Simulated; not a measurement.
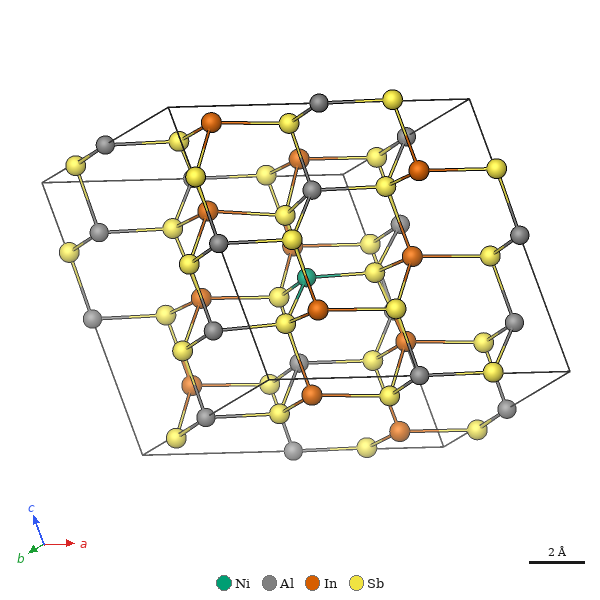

Crystal structure, ball-and-stick style, seen from a general direction. The edges of the supercell are marked. The host is AlInSb₂, in a cell of 32 sites, and the cell carries a charge of -1.

How does this supercell depart from the perfect host?

Nickel on an aluminium site (a substitutional impurity). It is bonded to four Sb in a distorted tetrahedral arrangement at about 2.5 Å.

Method used: DFT PBE, scalar-relativistic, plane waves, PAW. It ran with a kinetic-energy cutoff of 420 eV, a 2×2×2 k-point mesh, Gaussian smearing of 0.02 eV, collinear spins.

Is the defect magnetic?

Yes, 2.0 μB in the cell.

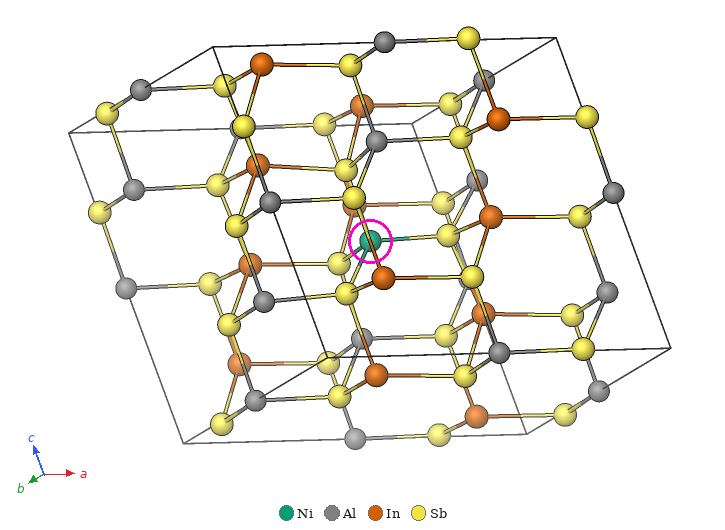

The same cell with a ring at the defect's site.

The atoms were relaxed in the host's cell with the program, DFT PBE, scalar-relativistic, plane waves, PAW.

Run time: the PBE relaxation behind this (32 atoms in its input) needed 5.5 min on 4 threads of Arm Neoverse V1, with a peak memory of 5 GiB. The machine was shared, so the time is rough. The program was a development build.
